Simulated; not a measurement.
Run report: Ga8As8H5C4N, geometry relaxation (part 1 of 4)

Ga8As8H5C4N (slab, 26 atoms in the cell), computed with DFT PBE+D3(BJ), scalar-relativistic, plane waves, PAW, no spin polarisation.

The structure derives from an entry of the Crystallography Open Database. The input holds or restrains some coordinates. Forces given for the steps count only the free coordinates. It belongs to a series of runs on one base structure; here: 1 pyrrole a cell, flat, over a hollow As-Ga site.

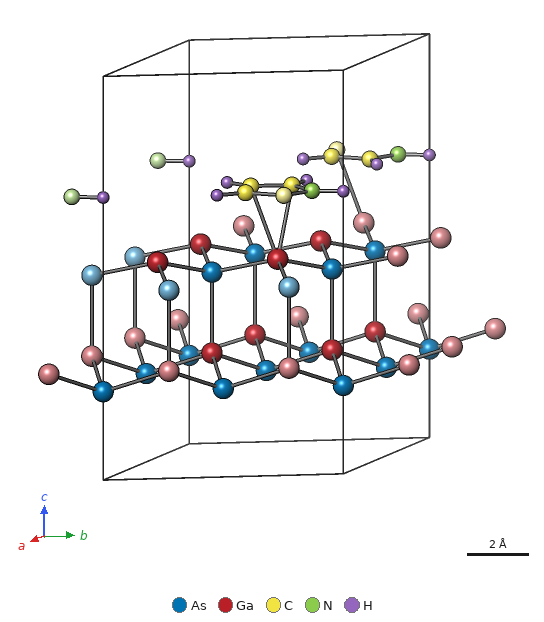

Fig. 1: The structure as given in the input (ball-and-stick view of the cell of the calculation, with the vacuum cut short, seen slightly off an axis; neighbours outside the cell are drawn fainter). An atom can appear more than once, as a periodic image.

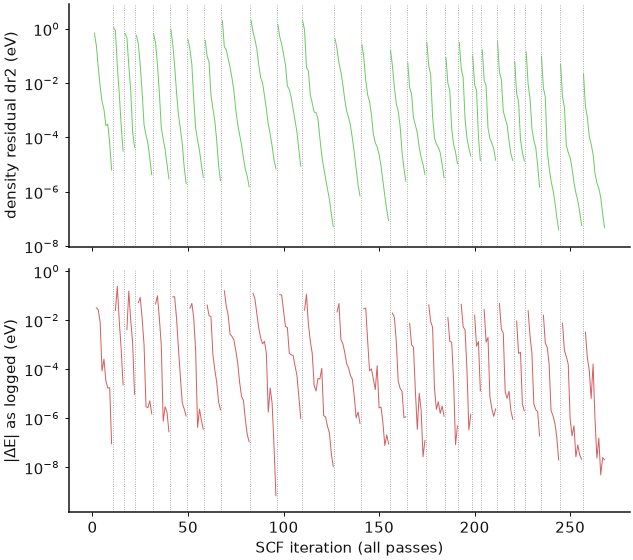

Fig. 2: Convergence of the self-consistent field: density residual dr2 and size of the energy change against the SCF iteration. The dotted lines part the SCF passes of the relaxation: geometry steps, rejected trials and re-solves on a re-selected basis. The 27 passes take 5 to 17 iterations each, 268 in all.

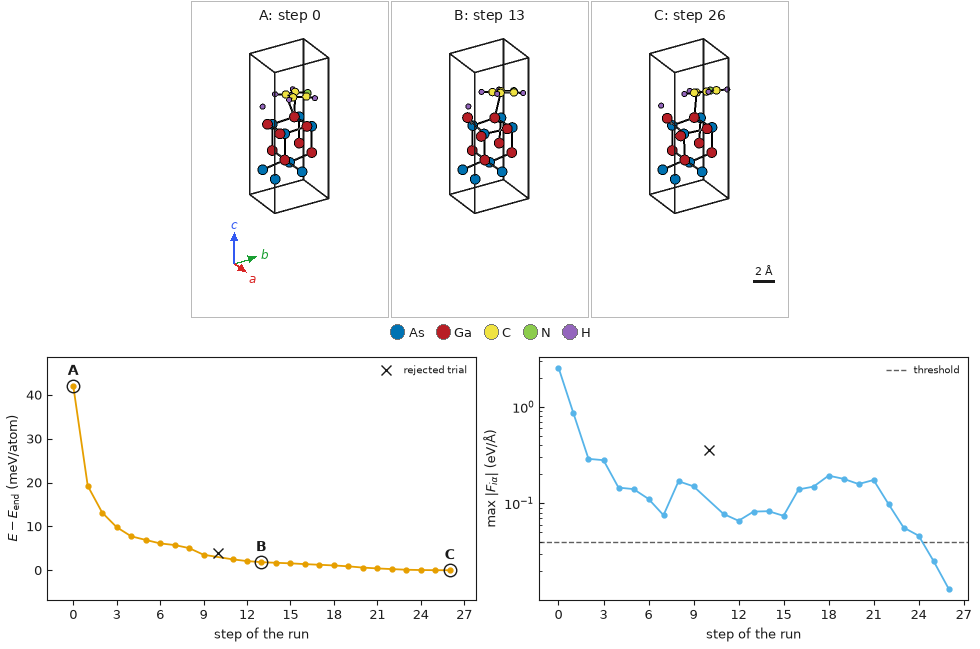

Fig. 3: Frames of the restrained relaxation (ball-and-stick view of the cell of the calculation, with the vacuum cut short (origin shifted), seen slightly off an axis) above the curves, on which the letters mark them (the first geometry is step 0 here and step 1 in the log).

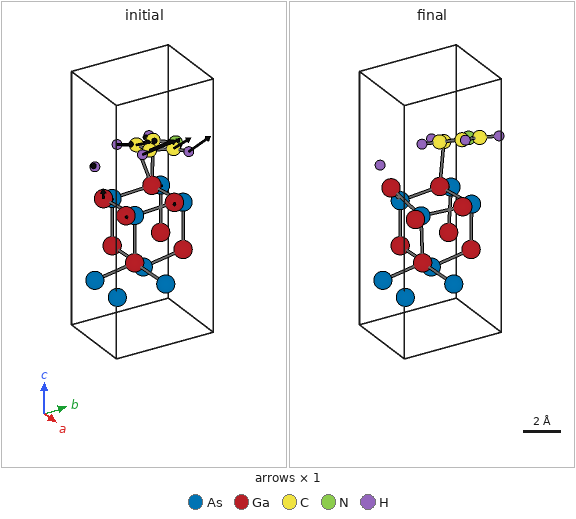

Fig. 4: Before (left) and after (right) the restrained relaxation, at one scale (ball-and-stick view of the cell of the calculation, with the vacuum cut short (origin shifted), seen slightly off an axis). The black arrows give the displacements, at true length. Over 26 geometry steps the energy falls by 42.0 meV per atom. The largest force component goes from 2.6 to 0.013 eV/Å. The line search rejected the trial step at point 10 (counted from 0) and went back. H22 moves most: 2.16 Å. By element the largest moves are H 2.16 Å, C 1.53 Å, Ga 0.61 Å, N 0.39 Å, As 0.17 Å. The lattice vectors keep their values. Distances before and after: Ga15–C18 2.572 → 3.085 Å, As12–Ga16 2.386 → 2.546 Å, As9–Ga16 2.386 → 2.528 Å, As10–Ga16 2.386 → 2.509 Å. Among the angles that change: Ga15–C19–C18 77.4° → 98.8°, Ga8–As10–Ga16 103.8° → 123.4°, As9–Ga16–As12 114.5° → 96.2°. (Atoms are counted from 1 in the order of the input.)

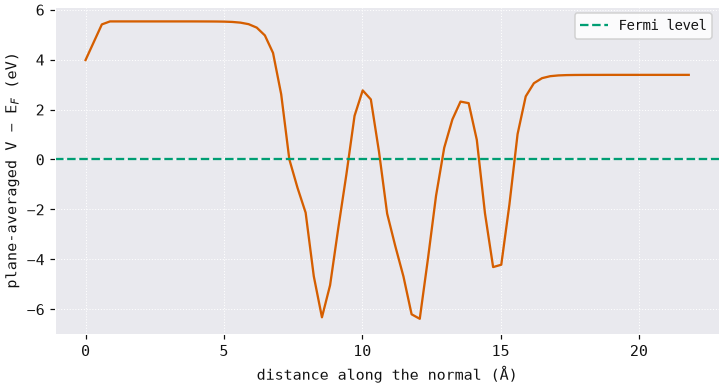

Fig. 5: Plane average of the electrostatic potential energy of an electron across the cell, from the Fermi level. The vacuum level lies 3.39 eV above the Fermi level on the upper side and 5.53 eV on the lower.

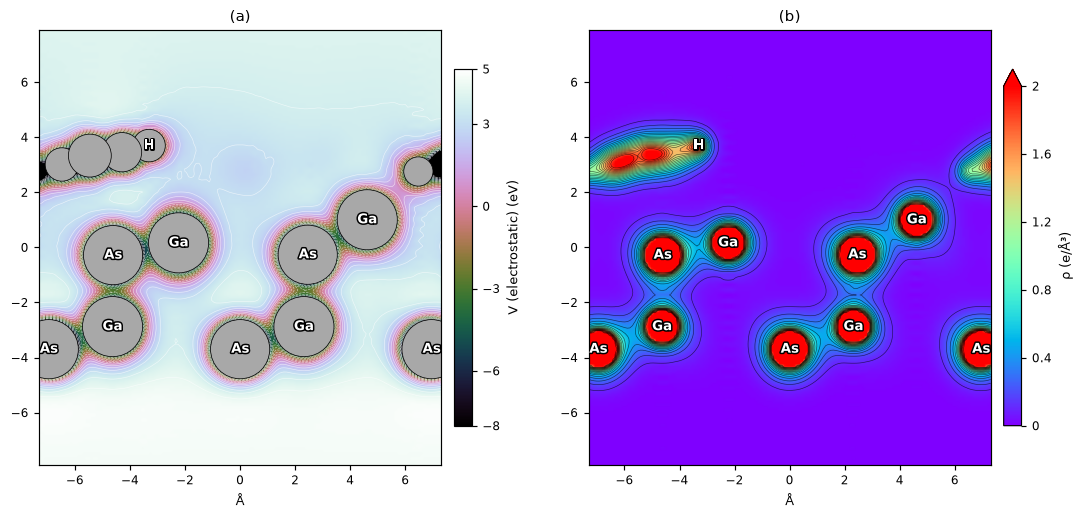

Fig. 6: (a) electrostatic potential energy of an electron; (b) valence electron density on the (110) plane of the calculation cell, a cut from vacuum to vacuum. Grey discs, where drawn, cover atomic cores. Ga–As (2.42 Å): ρ at the midpoint is about 0.52 e/Å³. Ga–As (2.46 Å): the density is about 0.48 e/Å³ at the midpoint. The density dies away to nearly zero in the vacuum. Core electrons are frozen (PAW), so the fields are smoothed inside the atomic spheres.

These pictures come from the run below.

Input
```yaml
crystal:
  lattice:
    - [8.0267120191, 0.0, 0.0]
    - [-4.0133560095, 6.9513365174, 0.0]
    - [0.0, 0.0, 22.0961143248]
  atoms:
    - { symbol: As, position: [0.5, 0.0, 0.3620546076] }
    - { symbol: As, position: [0.5, 0.5, 0.3620546076] }
    - { symbol: As, position: [0.0, 0.0, 0.3620546076] }
    - { symbol: As, position: [0.0, 0.5, 0.3620546076] }
    - { symbol: Ga, position: [0.1666666667, 0.8333333333, 0.3991300342] }
    - { symbol: Ga, position: [0.1666666667, 0.3333333333, 0.3991300342] }
    - { symbol: Ga, position: [0.6666666667, 0.8333333333, 0.3991300342] }
    - { symbol: Ga, position: [0.6666666667, 0.3333333333, 0.3991300342] }
    - { symbol: As, position: [0.6666666667, 0.8333333333, 0.5214078797] }
    - { symbol: As, position: [0.6666666667, 0.3333333333, 0.5214078797] }
    - { symbol: As, position: [0.1666666667, 0.8333333333, 0.5214078797] }
    - { symbol: As, position: [0.1666666667, 0.3333333333, 0.5214078797] }
    - { symbol: Ga, position: [0.3333333333, 0.6666666667, 0.547140928] }
    - { symbol: Ga, position: [0.3333333333, 0.1666666667, 0.547140928] }
    - { symbol: Ga, position: [0.8333333333, 0.6666666667, 0.547140928] }
    - { symbol: Ga, position: [0.8333333333, 0.1666666667, 0.547140928] }
    - { symbol: C, position: [-0.0334590841, -0.4193869232, 0.6557573103] }
    - { symbol: C, position: [-0.2239901369, -0.4660418589, 0.6557573103] }
    - { symbol: C, position: [-0.2242102766, -0.2942432628, 0.6557573103] }
    - { symbol: "N", position: [-0.0424420377, -0.1459829787, 0.6557573103] }
    - { symbol: C, position: [0.0743608366, -0.2211423442, 0.6557573103] }
    - { symbol: H, position: [0.0206259077, -0.5187113797, 0.6557573103] }
    - { symbol: H, position: [-0.3485474936, -0.6091048703, 0.6557573103] }
    - { symbol: H, position: [-0.3505302386, -0.2786255793, 0.6557573103] }
    - { symbol: H, position: [0.0, 0.0, 0.6557573103] }
    - { symbol: H, position: [0.2298248509, -0.1365354706, 0.6557573103] }
basis:
  ecutwfc: 420
kpoints:
  mp_grid: { grid: [2, 2, 1] }
hamiltonian:
  xc: pbe
  dispersion: d3bj
scf:
  occupations: { method: gaussian, width: 0.05 }
output:
  forces: true
  eigenvalues: true
  write_density: true
  write_potential: true
  elf: true
  volumetric_format: npy
relax:
  adjacent_minimum: "off"
  f_tol: 0.04
  max_steps: 100
  constraints: [{ sites: [0, 1, 2, 3, 4, 5, 6, 7] }]
efield:
  axis: 3
  dipole_correction: true
  ramp_width: 0.04
```

Command:
```bash
dft run input.yaml --threads 4 --pin off --max-ram 10240MiB --backend cpu --events-out ev --progress --plain --runs-dir out
```

Log
```
Engine: dft, x86_64-unknown-linux-gnu
Pseudopotentials: kind: paw
Pseudopotential: As, paw, valence charge 15, recommended cutoff 420 eV (normal), As.paw
Pseudopotential: Ga, paw, valence charge 13, recommended cutoff 420 eV (normal), Ga.paw
Pseudopotential: C, paw, valence charge 4, recommended cutoff 420 eV (normal), C.paw
Pseudopotential: N, paw, valence charge 5, recommended cutoff 420 eV (normal), N.paw
Pseudopotential: H, paw, valence charge 1, recommended cutoff 420 eV (normal), H.paw
Functional definition: PBE
  parameter kappa = 0.804
  parameter beta = 0.06672455060314922
  exchange = pbe_x(kappa = kappa, mu = beta*pi^2/3)
  correlation = pbe_c(beta = beta)
Crystal: 26 atoms, lattice volume = 1232.883 Å³
Basis set: ecut = 420 eV, 24175 PW (Γ), exchange–correlation on 108×108×300 points (8 copies of the dense FFT grid, shifted against one another)
Bands: 151, of which v1, the nominal top of the filled ones, is band 125 counted from 1 (124 counted from 0)
Symmetry: 1 space group operations
Space group: P1 (ITA 1), of the structure as read, at distance tolerance 1.1e-4 Å
k-points: 4
Non-local potential: As, projectors of the file, l = 0: 2, l = 1: 2, l = 2: 3, l = 3: 1
Non-local potential: Ga, projectors of the file, l = 0: 2, l = 1: 2, l = 2: 3, l = 3: 1
Non-local potential: C, projectors of the file, l = 0: 2, l = 1: 2, l = 2: 1
Non-local potential: N, projectors of the file, l = 0: 2, l = 1: 2, l = 2: 1
Non-local potential: H, projectors of the file, l = 0: 2, l = 1: 1
PAW form: soft (Blöchl's): semilocal exchange-correlation on the pseudo side does not see the compensation charge
PAW one-centre angular grid: As, 590 points (default); XC on 64 Gauss nodes
PAW one-centre angular grid: Ga, 590 points (default); XC on 64 Gauss nodes
PAW one-centre angular grid: C, 110 points (default); XC on 64 Gauss nodes
PAW one-centre angular grid: N, 110 points (default); XC on 64 Gauss nodes
PAW one-centre angular grid: H, 110 points (default); XC on 64 Gauss nodes
Initial density: superposition of atomic densities (neutral atoms: chi_scale 0, normalization atom), corrected by the library's trained network
Initial wavefunctions: pseudopotential atomic-orbital guess
Functional: x = pbe(κ = 0.804, μ = 0.2195149727645171), c = pbe(β = 0.06672455060314922)
SCF iter   1: F=—  HF=-70583.002229 eV  |F-HF|=—  |Δ(HF+E_count)|=         —  Δρ=2.68e-3  dr2=6.91e-1  ethr=1.77e-3  p=0.614 e·Å  D=9.00e-2 V/Å  ΔV_dip=-1.99 eV  dr2_dipole=2.84e-1  V_vac-E_F(+/−)=3.37/5.36 eV  ⟨swp⟩=6.0  Hψ=2422  notcnv=0  defer=39
efield: sawtooth ramp at fractional position 0.9889 (placed from the atoms, in the widest stretch of the axis that holds none; the zero of the levels goes with the place), width 0.0400; the density the first Hamiltonian is built on has a dipole p = 0.614 e·Å; the dipole correction subtracts the counter field D = 9.00e-2 V/Å, which shifts the + side's vacuum level by -1.99 eV against the − side's; the planar-averaged density in the ramp window peaks in size at 2.6e-5 e/Å³
preconditioner: auto → LDOS  [insulator: Δε(μ)=0.058 eV  Ē_g=13.518 eV  σ=0.050 eV  W_gap=0.58  n_scr=188 (ndim 8)  ℏωp=13.7 eV  f_vac=0.602  D(μ)=11.08/eV (n_scr^D=50)  ε∞_Penn≈2.0  β→1.0]
SCF iter   2: F=—  HF=-70582.970193 eV  |F-HF|=—  |Δ(HF+E_count)|=   3.20e-2  Δρ=2.58e-3  dr2=2.45e-1  ethr=2.76e-4  p=0.924 e·Å  D=1.36e-1 V/Å  ΔV_dip=-3.00 eV  dr2_dipole=5.42e-2  V_vac-E_F(+/−)=2.43/5.42 eV  ⟨swp⟩=3.0  Hψ=1071  notcnv=0  defer=83
SCF iter   3: F=—  HF=-70582.943414 eV  |F-HF|=—  |Δ(HF+E_count)|=   2.68e-2  Δρ=1.42e-3  dr2=3.95e-2  ethr=9.78e-5  p=0.852 e·Å  D=1.25e-1 V/Å  ΔV_dip=-2.76 eV  dr2_dipole=1.23e-4  V_vac-E_F(+/−)=2.62/5.38 eV  ⟨swp⟩=2.2  Hψ=883  notcnv=0  defer=83
SCF iter   4: F=—  HF=-70582.934933 eV  |F-HF|=—  |Δ(HF+E_count)|=   8.48e-3  Δρ=4.02e-4  dr2=7.50e-3  ethr=1.58e-5  p=0.863 e·Å  D=1.27e-1 V/Å  ΔV_dip=-2.80 eV  dr2_dipole=6.72e-4  V_vac-E_F(+/−)=2.59/5.39 eV  ⟨swp⟩=2.0  Hψ=915  notcnv=0  defer=83
SCF iter   5: F=—  HF=-70582.935018 eV  |F-HF|=—  |Δ(HF+E_count)|=   8.52e-5  Δρ=2.81e-4  dr2=2.10e-3  ethr=3.00e-6  p=0.871 e·Å  D=1.28e-1 V/Å  ΔV_dip=-2.83 eV  dr2_dipole=1.04e-4  V_vac-E_F(+/−)=2.56/5.39 eV  ⟨swp⟩=2.2  Hψ=1007  notcnv=0  defer=77
SCF iter   6: F=—  HF=-70582.934761 eV  |F-HF|=—  |Δ(HF+E_count)|=   2.58e-4  Δρ=1.24e-4  dr2=1.07e-3  ethr=8.39e-7  p=0.873 e·Å  D=1.28e-1 V/Å  ΔV_dip=-2.83 eV  dr2_dipole=1.58e-4  V_vac-E_F(+/−)=2.55/5.39 eV  ⟨swp⟩=2.0  Hψ=861  notcnv=0  defer=77
SCF iter   7: F=—  HF=-70582.934728 eV  |F-HF|=—  |Δ(HF+E_count)|=   3.29e-5  Δρ=8.11e-5  dr2=2.72e-4  ethr=4.27e-7  p=0.873 e·Å  D=1.28e-1 V/Å  ΔV_dip=-2.83 eV  dr2_dipole=2.67e-6  V_vac-E_F(+/−)=2.55/5.39 eV  ⟨swp⟩=1.0  Hψ=527  notcnv=0  defer=77
SCF iter   8: F=—  HF=-70582.934711 eV  |F-HF|=—  |Δ(HF+E_count)|=   1.70e-5  Δρ=6.18e-5  dr2=3.07e-4  ethr=1.09e-7  p=0.873 e·Å  D=1.28e-1 V/Å  ΔV_dip=-2.83 eV  dr2_dipole=5.97e-5  V_vac-E_F(+/−)=2.55/5.39 eV  ⟨swp⟩=2.0  Hψ=868  notcnv=0  defer=77
SCF iter   9: F=—  HF=-70582.934693 eV  |F-HF|=—  |Δ(HF+E_count)|=   1.76e-5  Δρ=2.86e-5  dr2=6.13e-5  ethr=1.09e-7  p=0.873 e·Å  D=1.28e-1 V/Å  ΔV_dip=-2.83 eV  dr2_dipole=1.13e-5  V_vac-E_F(+/−)=2.55/5.39 eV  ⟨swp⟩=2.0  Hψ=673  notcnv=0  defer=77
SCF iter  10: F=-70582.934689 eV  HF=-70582.934693 eV  |F-HF|=4.55e-6  |Δ(HF+E_count)|=   9.03e-8  Δρ=1.43e-5  dr2=6.33e-6  ethr=1.60e-8  p=0.873 e·Å  D=1.28e-1 V/Å  ΔV_dip=-2.83 eV  dr2_dipole=4.01e-7  V_vac-E_F(+/−)=2.55/5.39 eV  ⟨swp⟩=25.5  Hψ=6447  notcnv=0
SCF 1 converged in 10 iterations: F = -70582.934689 eV  dr2 = 6.33e-6
  greatest PAW one-centre occupation: 0.999 electrons in one spin orbital (limit 2), on the As atom at site 1 (counted from 0), in its partial waves of l = 2
relax step   1: F+E_penalty+E_count = -70582.93468861 eV  Δ(F+E_penalty+E_count) = +0.000e0 eV  max|allowed force component| = 2.568e0 eV/Å  Δτ_max = 0.0000 Å  (10 SCF iters, dr2 threshold 4.00e-5 eV, accepted)
Initial density: handed on by an earlier stage of this run
Initial wavefunctions: those handed on with the density
iter 1 solved again at ethr=4.24e-4 eV; its pass at ethr=3.10e-3 eV (dr2=1.06e0 eV) is discarded
SCF iter   1: F=—  HF=-70583.756062 eV  |F-HF|=—  |Δ(HF+E_count)|=         —  Δρ=9.43e-3  dr2=1.10e0  ethr=4.24e-4  p=0.873 e·Å  D=1.28e-1 V/Å  ΔV_dip=-2.83 eV  dr2_dipole=2.89e-2  V_vac-E_F(+/−)=2.53/5.36 eV  ⟨swp⟩=2.0  Hψ=2094  notcnv=0  defer=71
efield: sawtooth ramp at fractional position 0.9889 (handed on by an earlier solve), width 0.0400; the density the first Hamiltonian is built on has a dipole p = 0.873 e·Å; the dipole correction subtracts the counter field D = 1.28e-1 V/Å, which shifts the + side's vacuum level by -2.83 eV against the − side's; the planar-averaged density in the ramp window peaks in size at 4.4e-6 e/Å³
preconditioner: auto → LDOS  [insulator: Δε(μ)=0.063 eV  Ē_g=13.399 eV  σ=0.050 eV  W_gap=0.61  n_scr=188 (ndim 8)  ℏωp=13.7 eV  f_vac=0.602  D(μ)=10.42/eV (n_scr^D=38)  ε∞_Penn≈2.0  β→1.0]
SCF iter   2: F=—  HF=-70583.781078 eV  |F-HF|=—  |Δ(HF+E_count)|=   2.50e-2  Δρ=5.13e-3  dr2=8.68e-1  ethr=4.24e-4  p=0.670 e·Å  D=9.83e-2 V/Å  ΔV_dip=-2.17 eV  dr2_dipole=4.19e-3  V_vac-E_F(+/−)=3.20/5.37 eV  ⟨swp⟩=3.5  Hψ=1418  notcnv=0  defer=76
SCF iter   3: F=—  HF=-70583.537312 eV  |F-HF|=—  |Δ(HF+E_count)|=   2.44e-1  Δρ=1.35e-3  dr2=4.01e-2  ethr=3.47e-4  p=0.810 e·Å  D=1.19e-1 V/Å  ΔV_dip=-2.63 eV  dr2_dipole=1.86e-5  V_vac-E_F(+/−)=2.76/5.38 eV  ⟨swp⟩=3.2  Hψ=1104  notcnv=0  defer=78
SCF iter   4: F=—  HF=-70583.527983 eV  |F-HF|=—  |Δ(HF+E_count)|=   9.33e-3  Δρ=5.02e-4  dr2=4.19e-3  ethr=1.60e-5  p=0.804 e·Å  D=1.18e-1 V/Å  ΔV_dip=-2.61 eV  dr2_dipole=1.28e-4  V_vac-E_F(+/−)=2.77/5.38 eV  ⟨swp⟩=3.0  Hψ=957  notcnv=0  defer=78
SCF iter   5: F=—  HF=-70583.527296 eV  |F-HF|=—  |Δ(HF+E_count)|=   6.87e-4  Δρ=1.39e-4  dr2=2.87e-4  ethr=1.68e-6  p=0.801 e·Å  D=1.18e-1 V/Å  ΔV_dip=-2.60 eV  dr2_dipole=2.08e-5  V_vac-E_F(+/−)=2.78/5.38 eV  ⟨swp⟩=2.8  Hψ=974  notcnv=0  defer=74
SCF iter   6: F=-70583.527317 eV  HF=-70583.527319 eV  |F-HF|=1.90e-6  |Δ(HF+E_count)|=   2.32e-5  Δρ=4.64e-5  dr2=3.13e-5  ethr=4.00e-8  p=0.800 e·Å  D=1.17e-1 V/Å  ΔV_dip=-2.60 eV  dr2_dipole=2.58e-7  V_vac-E_F(+/−)=2.78/5.38 eV  ⟨swp⟩=21.5  Hψ=6090  notcnv=0
SCF 2 converged in 6 iterations: F = -70583.527317 eV  dr2 = 3.13e-5
[... from here on the iterations of each SCF are left out, up to the last one ...]
relax step   2: F+E_penalty+E_count = -70583.52731717 eV  Δ(F+E_penalty+E_count) = -5.926e-1 eV  max|allowed force component| = 8.584e-1 eV/Å  Δτ_max = 0.1946 Å  (6 SCF iters, dr2 threshold 1.00e-4 eV, accepted)
[... from here on the SCF iterations and repeated set-up lines of each step are left out, up to the last step ...]
SCF 3 converged in 6 iterations: F = -70583.685871 eV  dr2 = 4.42e-5
relax step   3: F+E_penalty+E_count = -70583.68587142 eV  Δ(F+E_penalty+E_count) = -1.586e-1 eV  max|allowed force component| = 2.899e-1 eV/Å  Δτ_max = 0.1932 Å  (6 SCF iters, dr2 threshold 4.60e-5 eV, accepted)
SCF 4 converged in 9 iterations: F = -70583.772223 eV  dr2 = 4.23e-6
relax step   4: F+E_penalty+E_count = -70583.77222298 eV  Δ(F+E_penalty+E_count) = -8.635e-2 eV  max|allowed force component| = 2.810e-1 eV/Å  Δτ_max = 0.2000 Å  (9 SCF iters, dr2 threshold 9.39e-6 eV, accepted)
SCF 5 converged in 9 iterations: F = -70583.826168 eV  dr2 = 2.97e-6
relax step   5: F+E_penalty+E_count = -70583.82616790 eV  Δ(F+E_penalty+E_count) = -5.394e-2 eV  max|allowed force component| = 1.459e-1 eV/Å  Δτ_max = 0.1946 Å  (9 SCF iters, dr2 threshold 9.01e-6 eV, accepted)
SCF 6 converged in 9 iterations: F = -70583.847594 eV  dr2 = 1.98e-6
relax step   6: F+E_penalty+E_count = -70583.84759448 eV  Δ(F+E_penalty+E_count) = -2.143e-2 eV  max|allowed force component| = 1.408e-1 eV/Å  Δτ_max = 0.2000 Å  (9 SCF iters, dr2 threshold 5.74e-6 eV, accepted)
SCF 7 converged in 9 iterations: F = -70583.868338 eV  dr2 = 3.42e-6
relax step   7: F+E_penalty+E_count = -70583.86833834 eV  Δ(F+E_penalty+E_count) = -2.074e-2 eV  max|allowed force component| = 1.113e-1 eV/Å  Δτ_max = 0.1448 Å  (9 SCF iters, dr2 threshold 5.35e-6 eV, accepted)
SCF 8 converged in 9 iterations: F = -70583.877861 eV  dr2 = 2.57e-6
```

Time and hardware: the PBE+D3(BJ) relaxation behind this (26 atoms in its input) took 2.8 min of wall time on 4 threads of AMD EPYC 9R45 (Zen 5), with a peak memory of 3.7 GiB. The host was shared, and the program was a development build.
